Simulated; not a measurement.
Zr9FeO20 (cell with a defect)

Input

```
crystal:
  lattice:
    - [-2.0155992981, -6.0467978943, -5.3802048056]
    - [6.0467978943, -2.0155992981, 5.3802048056]
    - [-6.0467978943, 2.0155992981, 5.3802048056]
  atoms:
    - { symbol: Fe, position: [0.4079172485, 0.612369284, 0.7985592821], spin: 4.0 }
    - { symbol: Zr, position: [0.2, 0.8, 0.4] }
    - { symbol: Zr, position: [0.0, 0.0, 0.0] }
    - { symbol: Zr, position: [0.6, 0.4, 0.2] }
    - { symbol: Zr, position: [0.8, 0.2, 0.6] }
    - { symbol: Zr, position: [0.5, 0.25, 0.75] }
    - { symbol: Zr, position: [0.3, 0.45, 0.35] }
    - { symbol: Zr, position: [0.1, 0.65, 0.95] }
    - { symbol: Zr, position: [0.7, 0.05, 0.15] }
    - { symbol: Zr, position: [0.9, 0.85, 0.55] }
    - { symbol: O, position: [0.3860845339, 0.3890978112, 0.5909439907] }
    - { symbol: O, position: [0.2, 0.5988187034, 0.1988187034] }
    - { symbol: O, position: [0.0, 0.7988187034, 0.7988187034] }
    - { symbol: O, position: [0.6, 0.1988187034, 0.9988187034] }
    - { symbol: O, position: [0.8, 0.9988187034, 0.3988187034] }
    - { symbol: O, position: [0.8, 0.4011812966, 0.8011812966] }
    - { symbol: O, position: [0.6, 0.6011812966, 0.4011812966] }
    - { symbol: O, position: [0.4096349846, 0.8009058967, 0.0020665112] }
    - { symbol: O, position: [0.0, 0.2011812966, 0.2011812966] }
    - { symbol: O, position: [0.2, 0.0011812966, 0.6011812966] }
    - { symbol: O, position: [0.4948161693, 0.461602064, 0.9447079933] }
    - { symbol: O, position: [0.3092144291, 0.6476956889, 0.5540865916] }
    - { symbol: O, position: [0.1, 0.8511812966, 0.1511812966] }
    - { symbol: O, position: [0.7, 0.2511812966, 0.3511812966] }
    - { symbol: O, position: [0.9, 0.0511812966, 0.7511812966] }
    - { symbol: O, position: [0.5, 0.0488187034, 0.5488187034] }
    - { symbol: O, position: [0.3, 0.2488187034, 0.1488187034] }
    - { symbol: O, position: [0.0913651403, 0.4486449751, 0.7486624691] }
    - { symbol: O, position: [0.6947052892, 0.8569679163, 0.953720749] }
    - { symbol: O, position: [0.9, 0.6488187034, 0.3488187034] }
  host:
    lattice:
      - [-2.0155992981, 2.0155992981, 5.3802048056]
      - [2.0155992981, -2.0155992981, 5.3802048056]
      - [2.0155992981, 2.0155992981, -5.3802048056]
    atoms:
      - { symbol: Zr, position: [0.0, 0.0, 0.0] }
      - { symbol: Zr, position: [0.75, 0.25, 0.5] }
      - { symbol: O, position: [0.7988187034, 0.7988187034, 0.0] }
      - { symbol: O, position: [0.2011812966, 0.2011812966, 0.0] }
      - { symbol: O, position: [0.9511812966, 0.4511812966, 0.5] }
      - { symbol: O, position: [0.5488187034, 0.0488187034, 0.5] }
basis:
  ecutwfc: 420
  xc_grid: 2
kpoints:
  mp_grid: { grid: [2, 2, 2], shift: [0.5, 0.5, 0.5] }
hamiltonian:
  xc: pbe
scf:
  occupations: { method: gaussian, width: 0.01 }
output:
  forces: true
  stress: false
  eigenvalues: true
  populations: true
  charged_corrections:
    defect_position: [0.4, 0.6, 0.8]
    epsilon: [[18.1445, 0.0, 0.0], [0.0, 18.1445, 0.0], [0.0, 0.0, 14.8042]]
  write_density: true
  write_potential: true
  elf: true
  volumetric_format: npy
magnetization:
  spin_polarized: true
relax:
  adjacent_minimum: "off"
  f_tol: 0.025
  max_steps: 45
```

Launched as:

```sh
dft run input.yaml --threads 4 --pin off --max-ram 10240MiB --backend cpu --events-out ev --progress --plain --runs-dir out
```

The fields are those of the run's last geometry, not of the input's.

Spin-polarised.

These are results of DFT PBE, scalar-relativistic, plane waves, PAW, not measurements.

### Predict the valence pseudo-density, electron localisation function and spin density between the atoms.

Fe–O (1.87 Å): ρ at the midpoint is about 0.84 e/Å³; the ELF peaks at about 0.80 in the valence shell of O, 0.6 Å from its nucleus, and is about 0.25 at the midpoint (no shared electron pair shows on this line).
Zr–O (2.10 Å): the density is about 0.68 e/Å³ at the midpoint; the ELF peaks at about 0.85 in the valence shell of O, 0.6 Å from its nucleus, and drops to about 0.20 between the two atoms (no shared electron pair shows on this line).
The spin density sits on Fe: +3.0 μB in one cell of 30 atoms, with smaller moments on other sites: O (up to +0.12 μB): a single local moment. The cell of the calculation (30 atoms) carries 4.0 μB of net spin moment.

### Metal or insulator at this level of theory?

It is gapped, with a Kohn–Sham gap of 1.1 eV on the k-point mesh (the band edges may lie off the mesh, which would make the gap smaller).

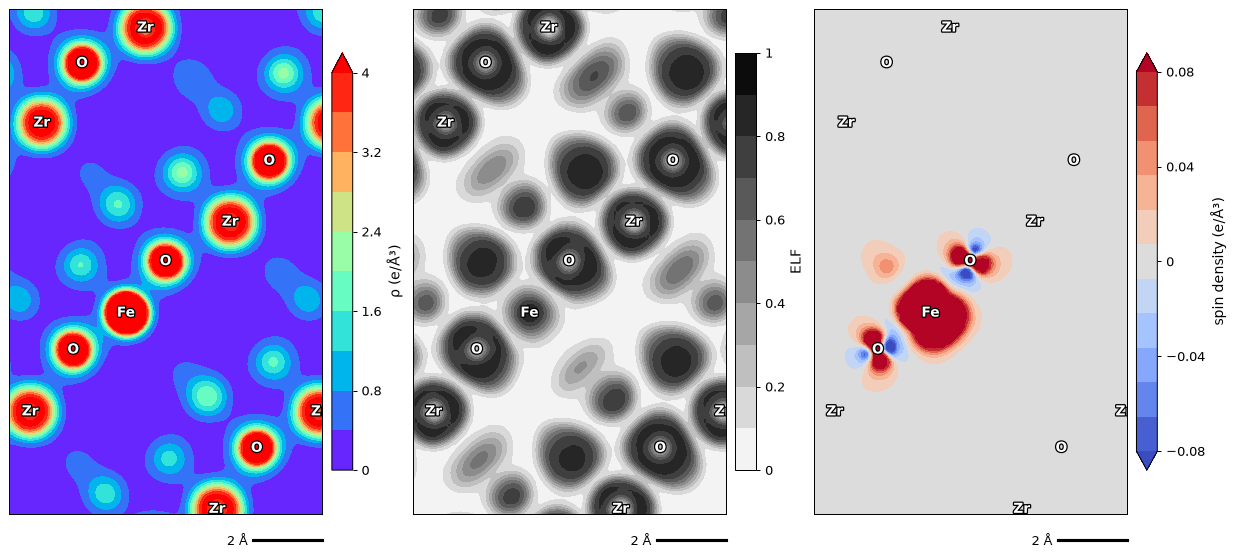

Computed valence pseudo-density, electron localisation function and spin density on the (110) plane of the calculation cell, in this order. Atoms just off the plane (Zr, 0.7 Å away and O, 0.6 Å away) can leave unmarked features too.

The density is the valence pseudo-density of a PAW calculation; it isn't the true density close to the nuclei.

Run time: the PBE relaxation behind this (30 atoms in its input) needed 5 min (wall time) on 4 threads of Intel Xeon Platinum 8488C (Sapphire Rapids), with a peak memory of 1.8 GiB. The machine was shared, so the time is rough. The program was a development build.
